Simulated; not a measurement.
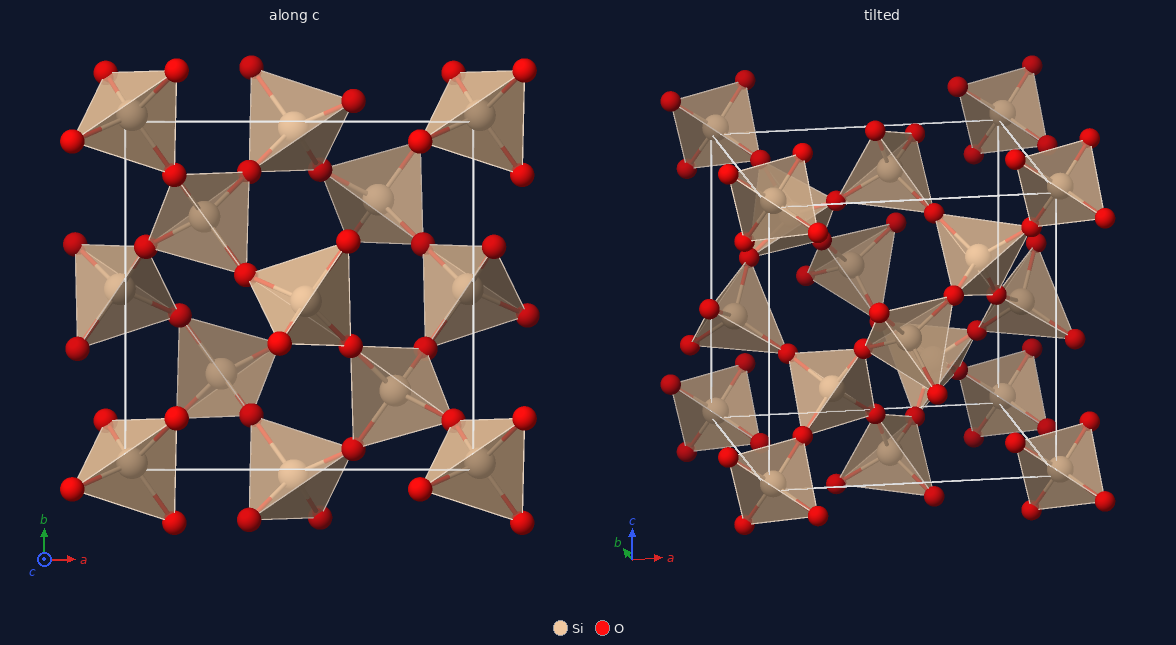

Drawn in the polyhedral manner and seen along the c axis and slightly off an axis. The edges of the conventional unit cell are marked. Some atoms of the next cells are drawn as well.

SiO2, space group P2_13 (No. 198), a = 7.19 Å, b = 7.19 Å, c = 7.19 Å, α = 90.00°, β = 90.00°, γ = 90.00°.

Calculation details: DFT LDA, scalar-relativistic, plane waves, PAW; plane-wave cutoff 420 eV, the zone sampled with 4×4×4 points, Gaussian smearing of 0.02 eV, no spin polarisation.

### Classify it as metallic or gapped, with the value.

An insulator at this level, with a gap of 5.51 eV on the k-mesh (the true edges may lie between mesh points, so the gap can be somewhat smaller).

The cell started as a structure based on an entry of the Crystallography Open Database. The cell was then strained or its atoms displaced on purpose. The atoms were relaxed in a fixed cell with DFT LDA, scalar-relativistic, plane waves, PAW.

Timing: the LDA relaxation behind this (24 atoms in its input) took 27 s of wall time on 4 threads of virtual AMD Turin (Zen 5), with a peak memory of 1 GiB. The host was shared, so the time is rough. The program was a development build.
